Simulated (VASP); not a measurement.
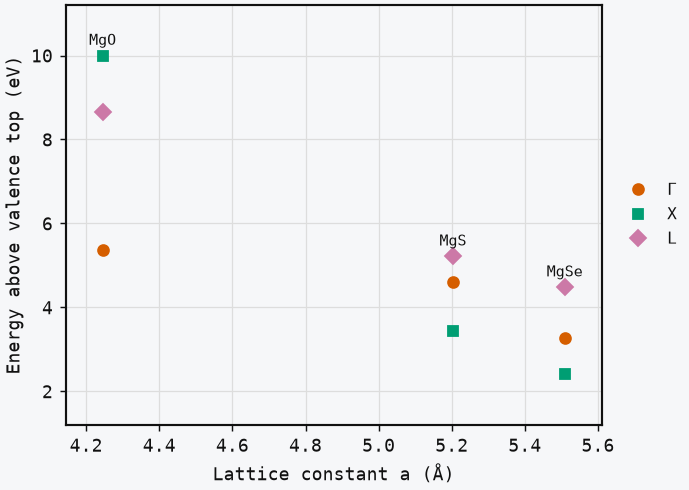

Lowest conduction level at each named k point, counted from the valence-band top at Γ, for three rocksalt crystals against the lattice constant, each in its database cell. All by VASP with r2SCAN, without spin-orbit coupling, no moments; potentials: VASP PAW PBE potentials, release 64 (Mg, O) (MgO); VASP PAW PBE potentials, release 64 (S, Mg) (MgS); VASP PAW PBE potentials, release 64 (Mg, Se) (MgSe).

How does the value at Γ change from O to Se?

Answer. MgO 5.37, MgS 4.61 and MgSe 3.27 eV: it falls at each step to the heavier element.

With the valence top at Γ, which of these have their lowest conduction level there too?

Answer. MgO (direct among these points); MgS has it at X and MgSe has it at X.

```csv
compound,a (Å),k mesh,Γ (eV),X (eV),L (eV)
MgO,4.245,12×12×12,5.37,10.00,8.64
MgS,5.203,10×10×10,4.61,3.43,5.22
MgSe,5.509,8×8×8,3.27,2.40,4.48
```

The PAW data sets were made with another functional. LDA, GGA and most meta-GGA functionals understate gaps. MgO: the cell was relaxed beforehand with PBE. MgSe: spin-orbit coupling is left out, which matters for Se. MgSe: the cell was derived from a database entry in an earlier step, so it needn't be the measured one. The cells aren't all at rest for this functional, so they lie at different pressures.

Wall times with 2 atoms in the input: r2SCAN single point, 39 s; r2SCAN band structure (2 runs), 39 s to 2 min each. They ran on one MPI rank of various AMD EPYC and Intel Xeon processors. Launch command: `mpirun -np 1 vasp_std > vasp.out`. Each time covers all that its run computed. The hosts were shared with other jobs.
